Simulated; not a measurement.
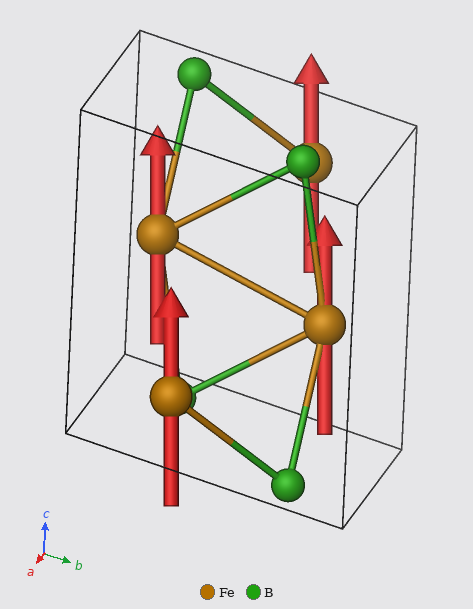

The image is a ball-and-stick drawing of a crystal, viewed slightly off an axis. Atoms at the boundary of the simulation cell (the box) are drawn once for each face, edge or corner they touch. Arrows are the site magnetic moments above 0.25 μB (those induced on non-metal atoms are left out); longer means larger, and red and blue are up and down (without spin-orbit coupling the axis itself is arbitrary).

This is the state reached for Fe$_{2}$B. Run with an electronic-structure code, DFT LDA, scalar-relativistic, plane waves, PAW and these settings: a kinetic-energy cutoff of 420 eV, 12×12×12 k-mesh, Gaussian smearing of 0.1 eV, collinear spins.

Q: Name the magnetic order and give the moments.

A: Ferromagnetic (within this cell). Site moments: 4 Fe +1.3 μB. The net spin moment of the whole cell is 5.1 μB.

The model was built from a structure as deposited in the Crystallography Open Database. What is shown is the relaxed result from the program, DFT LDA, scalar-relativistic, plane waves, PAW.

Time and hardware: the LDA cell relaxation behind this (6 atoms in its input) took 3.5 min of wall time on 2 threads of Arm Neoverse V2, with a peak memory of 0.85 GiB. The host was shared, and the program was a development build.
